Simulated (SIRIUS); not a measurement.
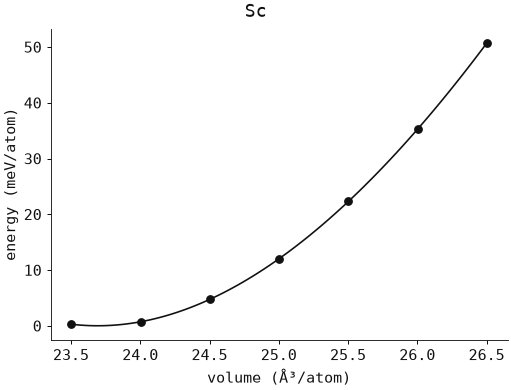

The plot gives the computed energy against volume for Sc, space group P6_3/mmc (No. 194).

Cell as given: a = 3.309 Å, b = 3.309 Å, c = 5.273 Å, α = 90.00°, β = 90.00°, γ = 120.00°; 2 atoms.

Calculation (SIRIUS 7.12.0): all-electron LAPW DFT, no spin polarisation; energies at scaled volumes of the given cell, shape and fractions fixed, counted from the fit's minimum, third-order Birch-Murnaghan fit. Level: PBEsol.

- k mesh: 9×9×5
- occupations: Fermi–Dirac
- smearing width: 0.05 eV
- potentials: all electron FP LAPW
- program settings: basis apw+lo standard, gk cutoff 3.67 1/bohr, pw cutoff 20 1/bohr

Tabulate the plotted points.

| volume (Å³/atom) | energy (meV/atom) |
| --- | --- |
| 23.50 | 0.27 |
| 24.00 | 0.73 |
| 24.50 | 4.72 |
| 25.00 | 12.05 |
| 25.50 | 22.30 |
| 26.00 | 35.28 |
| 26.50 | 50.74 |

Keep in mind: the atomic fractions, and in a volume scan the shape, are frozen while scaling, which makes layered, chain and framework solids too stiff.

Time and hardware: a run of the PBEsol equation of state behind this (2 atoms in its input) needed 4.7 min (wall time) on one thread of Arm Neoverse V1. The host was shared, so the time is rough.
